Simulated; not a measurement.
**Single-point calculation of H$_{2}$O**

System: H$_{2}$O (molecule in a box, 3 atoms in the cell).
Method: DFT PBE+D3(BJ), scalar-relativistic, plane waves, PAW, no spin polarisation.

The structure derives from an entry of the Crystallography Open Database. It belongs to a series of runs on one base structure; here: the molecular layer at its places in the relaxed adsorbed structure. Figures and captions count atoms from 1; the log counts them from 0 in places.

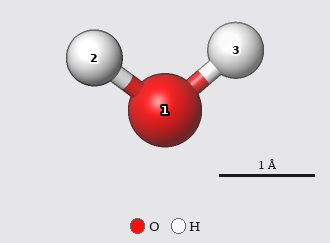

**Figure 1.** The structure as given in the input (ball-and-stick view of the molecule without its box, seen at a tilt; atoms are numbered from 1 in the order of the input). Bond lengths as drawn: H–O 0.98 Å.

**Results in brief**

- outcome: converged
- electrons treated: 8
- free energy: −599.2333 eV
- Fermi energy: −4.148 eV
- gap on the k-point mesh: 6.06 eV
- largest force (length of the vector): 0.408 eV/Å
- hardware: 4 threads of Arm Neoverse V1, 24 GiB of memory available, shared host
- wall time: 2.4 s (CPU time 8.6 s)
- peak memory: 1.2 GiB

**Input**
```yaml
crystal:
  lattice:
    - [8.3371926547, 0.0, 0.0]
    - [0.0, 8.3371926547, 0.0]
    - [0.0, 0.0, 25.4613854622]
  atoms:
    - { symbol: O, position: [0.7481946433, 0.3277964473, 0.6369550867] }
    - { symbol: H, position: [0.6568837044, 0.3997765702, 0.6323168103] }
    - { symbol: H, position: [0.8409082224, 0.3982425282, 0.6327551357] }
basis:
  ecutwfc: 420
kpoints:
  mp_grid: { grid: [2, 2, 1] }
hamiltonian:
  xc: pbe
  dispersion: d3bj
scf:
  occupations: { method: gaussian, width: 0.05 }
output:
  forces: true
  eigenvalues: true
  write_density: true
  volumetric_format: npy
efield:
  axis: 3
  dipole_correction: true
  ramp_width: 0.04
```

Run as:
```bash
dft run input.yaml --threads 4 --pin off --max-ram 10240MiB --backend cpu --events-out ev --progress --plain --runs-dir out
```

**Output**
```
Engine: dft, aarch64-unknown-linux-gnu
Pseudopotentials: kind: paw
Pseudopotential: O, paw, valence charge 6, recommended cutoff 420 eV (normal), O.paw
Pseudopotential: H, paw, valence charge 1, recommended cutoff 420 eV (normal), H.paw
Functional definition: PBE
  parameter kappa = 0.804
  parameter beta = 0.06672455060314922
  exchange = pbe_x(kappa = kappa, mu = beta*pi^2/3)
  correlation = pbe_c(beta = beta)
Crystal: 3 atoms, lattice volume = 1769.790 Å³
Basis set: ecut = 420 eV, 34509 PW (Γ), exchange–correlation on 120×120×360 points (8 copies of the dense FFT grid, shifted against one another)
Bands: 8, of which v1, the nominal top of the filled ones, is band 4 counted from 1 (3 counted from 0)
Symmetry: 1 space group operations
Space group: P1 (ITA 1), of the structure as read, at distance tolerance 1.2e-4 Å
k-points: 4
Non-local potential: O, projectors of the file, l = 0: 2, l = 1: 2, l = 2: 1
Non-local potential: H, projectors of the file, l = 0: 2, l = 1: 1
PAW form: soft (Blöchl's): semilocal exchange-correlation on the pseudo side does not see the compensation charge
PAW one-centre angular grid: O, 110 points (default); XC on 64 Gauss nodes
PAW one-centre angular grid: H, 110 points (default); XC on 64 Gauss nodes
Initial density: superposition of atomic densities (neutral atoms: chi_scale 0, normalization atom), corrected by the library's trained network
Initial wavefunctions: pseudopotential atomic-orbital guess
Functional: x = pbe(κ = 0.804, μ = 0.2195149727645171), c = pbe(β = 0.06672455060314922)
SCF iter   1: F=—  HF=-599.232339 eV  |F-HF|=—  |Δ(HF+E_count)|=         —  Δρ=2.90e-4  dr2=2.99e-3  ethr=1.77e-3  p=-0.064 e·Å  D=-6.53e-3 V/Å  ΔV_dip=0.17 eV  dr2_dipole=1.73e-6  V_vac-E_F(+/−)=4.39/4.23 eV  ⟨swp⟩=7.5  Hψ=357  notcnv=0
efield: sawtooth ramp at fractional position 0.1146 (placed from the atoms, in the widest stretch of the axis that holds none; the zero of the levels goes with the place), width 0.0400; the density the first Hamiltonian is built on has a dipole p = -0.064 e·Å; the dipole correction subtracts the counter field D = -6.53e-3 V/Å, which shifts the + side's vacuum level by +0.17 eV against the − side's; the planar-averaged density in the ramp window peaks in size at 3.3e-7 e/Å³
preconditioner: auto → Resta (q_TF=auto, 1.109 Å⁻¹)  ε∞=1.0  [insulator: Δε(μ)=6.058 eV  Ē_g=9.900 eV  σ=0.050 eV  W_gap=1.00  n_scr=48 (ndim 8)  ℏωp=2.2 eV  f_vac=0.934  D(μ)=0.00/eV (n_scr^D=0)  ε∞_Penn≈1.0  vacuum switching on, ρ_ref=7.1e-3 e/Å³]
SCF iter   2: F=—  HF=-599.232616 eV  |F-HF|=—  |Δ(HF+E_count)|=   2.77e-4  Δρ=2.05e-4  dr2=5.28e-4  ethr=3.73e-5  p=-0.067 e·Å  D=-6.83e-3 V/Å  ΔV_dip=0.17 eV  dr2_dipole=1.05e-7  V_vac-E_F(+/−)=4.34/4.17 eV  ⟨swp⟩=2.2  Hψ=88  notcnv=0
SCF iter   3: F=—  HF=-599.233010 eV  |F-HF|=—  |Δ(HF+E_count)|=   3.95e-4  Δρ=6.10e-5  dr2=1.12e-4  ethr=6.60e-6  p=-0.067 e·Å  D=-6.90e-3 V/Å  ΔV_dip=0.18 eV  dr2_dipole=7.21e-8  V_vac-E_F(+/−)=4.34/4.17 eV  ⟨swp⟩=2.0  Hψ=52  notcnv=0
SCF iter   4: F=—  HF=-599.233238 eV  |F-HF|=—  |Δ(HF+E_count)|=   2.27e-4  Δρ=1.16e-5  dr2=2.34e-6  ethr=1.40e-6  p=-0.068 e·Å  D=-6.99e-3 V/Å  ΔV_dip=0.18 eV  dr2_dipole=1.22e-9  V_vac-E_F(+/−)=4.32/4.14 eV  ⟨swp⟩=2.8  Hψ=63  notcnv=0
SCF iter   5: F=—  HF=-599.233283 eV  |F-HF|=—  |Δ(HF+E_count)|=   4.52e-5  Δρ=3.03e-6  dr2=7.30e-8  ethr=2.93e-8  p=-0.068 e·Å  D=-7.00e-3 V/Å  ΔV_dip=0.18 eV  dr2_dipole=1.26e-12  V_vac-E_F(+/−)=4.32/4.14 eV  ⟨swp⟩=2.8  Hψ=61  notcnv=0
SCF iter   6: F=-599.233284 eV  HF=-599.233284 eV  |F-HF|=7.72e-9  |Δ(HF+E_count)|=   1.03e-6  Δρ=9.76e-7  dr2=5.66e-9  ethr=9.13e-10  p=-0.068 e·Å  D=-7.00e-3 V/Å  ΔV_dip=0.18 eV  dr2_dipole=4.69e-16  V_vac-E_F(+/−)=4.32/4.14 eV  ⟨swp⟩=10.0  Hψ=296  notcnv=0
SCF 1 converged in 6 iterations: F = -599.233284 eV  dr2 = 5.66e-9
  greatest PAW one-centre occupation: 0.869 electrons in one spin orbital (limit 2), on the O atom at site 0 (counted from 0), in its partial waves of l = 0
SCF converged after 6 iterations
Free energy (F): -599.233284 eV
Harris-Foulkes:  -599.233284 eV  (|F-HF|=7.72e-9)
Internal energy: -599.233284 eV  (E = F + TS)
E sigma→0 (E₀):  -599.233284 eV
Fermi energy:    -4.148025 eV
Dipole field:    D = -0.007002 V/Å  (p = -0.068486 e·Å, saw-weighted, corrected)
Work function:   Φ+ = 4.3207 eV   Φ− = 4.1424 eV
Levels:          The Fermi level and band energies are counted from a zero that moves with the ramp; work functions are not
--- Per-component energies (eV) ---
  E_band       = -109.262386
  E_kinetic    = 201.739022
  E_local      = -1292.030270  (includes V_loc(G=0)·N_el)
  E_nonlocal   = 51.541522
  E_hartree    = 541.286058
  E_xc         = -90.489562
  E_vxc        = -115.564712  (∫ρ·V_xc dr)
  E_paw        = -159.540850  (= ΣΔE_a)
  E_vpaw       = -37.522568  (= ΣTr[D̂ρ^β])
  E_aug_tail   = -0.000046  (compensation charges beyond the density's cutoff)
  E_efield     = 0.000240  (sawtooth field / dipole correction)
  E_vefield    = 0.002212  (∫n·V_field dr)
  E_ewald      = 148.270599
  E_disp       = -0.009997  (pairwise vdW)
  E_smearing   = -0.000000  (= −TS)
  E_closure    = -0.000000  (closes the sum)
  Σ components = -599.233284   (vs F -599.233284, Δ=0.00e0)
--- Forces (eV/Å), atoms counted from 1 ---
  atom   1  O      0.00856633     0.39784511    -0.08975975
  atom   2  H      0.24288293    -0.19912291     0.04628621
  atom   3  H     -0.25140042    -0.19872597     0.04347633
  max |Σ_I F_I| component: 4.88e-5 eV/Å
--- Band table (eV) ---
  k-point 0: bands = ["-25.1803", "-12.9449", "-9.3249", "-7.1808", "-1.1158", "0.0808", "0.1986", "0.6485"]
  k-point 1: bands = ["-25.1803", "-12.9449", "-9.3252", "-7.1809", "-0.9663", "0.3070", "0.5846", "0.6816"]
  k-point 2: bands = ["-25.1803", "-12.9451", "-9.3249", "-7.1808", "-0.8929", "0.0398", "0.5954", "0.6515"]
  k-point 3: bands = ["-25.1803", "-12.9451", "-9.3252", "-7.1808", "-0.7674", "0.2838", "0.7480", "0.9355"]
```

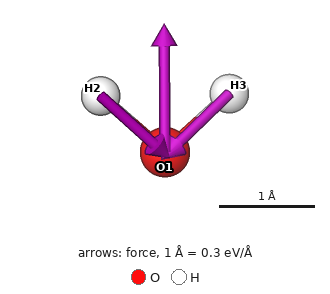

**Figure 2.** Forces on the atoms as pink arrows (ball-and-stick view of the molecule without its box, seen at a tilt; atoms are numbered from 1 in the order of the input). The largest act on O1 (0.41 eV/Å); H2, H3 (0.32 eV/Å). The geometry is not a stationary point of this energy.

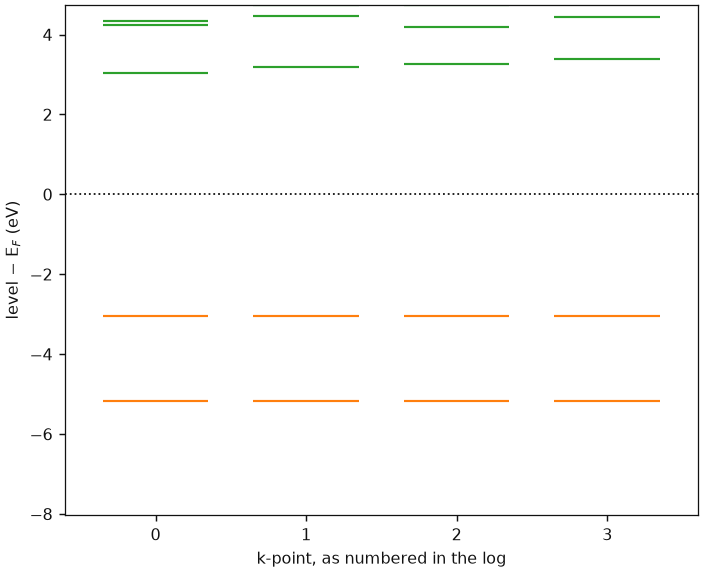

**Figure 3.** Kohn–Sham levels near the Fermi level (dotted) at the few k-points that the log prints; levels within 0.02 eV of each other stand side by side. Among these points the highest filled and lowest empty levels are 6.06 eV apart, which is the gap on the mesh.
